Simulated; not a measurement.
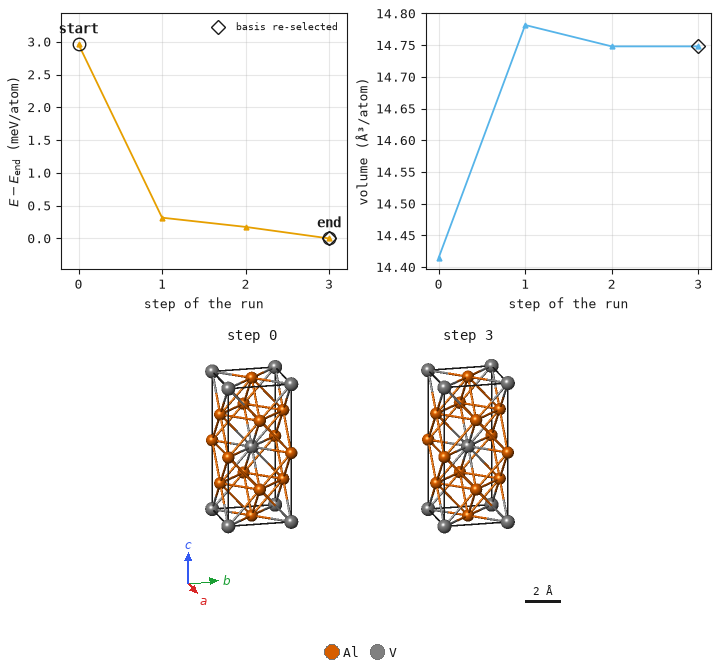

First and last geometry of a relaxation of a crystal of Al$_{3}$V (set up in I4/mmm), with the history of the run. The picture is a ball-and-stick view of the conventional cell (2 times the calculation's cell), seen slightly off an axis. Lengths and directions refer to the drawn axes.

Level of theory: DFT PBE, scalar-relativistic, plane waves, PAW. Set-up: plane-wave cutoff 420 eV; k-point mesh 18 × 18 × 18; occupations gaussian; smearing width 0.1 eV; no spin polarisation; cell and atoms relaxed; force threshold 0.01 eV/Å; at most 80 steps.

Read the history and describe the run.

It converged. The atoms keep their places relative to the cell (all moves are under 0.005 Å). Cell: a = b 3.741 → 3.768 Å (+0.7 %), c 8.238 → 8.310 Å (+0.9 %). Volume +2.3 %. Near-neighbour distances that change, for instance: Al–Al 2.782 → 2.805 Å, Al–V 2.782 → 2.805 Å, Al–Al 2.646 → 2.664 Å, Al–V 2.646 → 2.664 Å. The space group stays I4/mmm (No. 139). Over 2 accepted moves (3 points after the start) the energy falls by 3.0 meV per atom. All forces vanish by symmetry, so only the cell relaxes. Pressure: 2.88 GPa at the start and 0.00 GPa at the end. At 1 point the geometry stayed and the basis and grid were re-selected for the new cell (energy shift of 0.2 meV per atom at most each time).

```csv
step,"E − E(0), meV/atom","pressure, GPa","volume, Å³/atom",note
0,0.00,2.88,14.415,
1,-2.64,-0.29,14.782,
2,-2.78,-0.02,14.748,
3,-2.96,0.00,14.748,"same geometry, new basis"
```

Timing: the PBE cell relaxation behind this (4 atoms in its input) took 64 s on one thread of Intel Xeon Platinum 8488C (Sapphire Rapids), with a peak memory of 0.72 GiB. Command: `dft run input.yaml --threads 1 --pin off --max-ram 2560MiB --backend cpu --events-out ev --progress --plain --runs-dir out`. The host was shared, so the time is rough. The program was a development build.
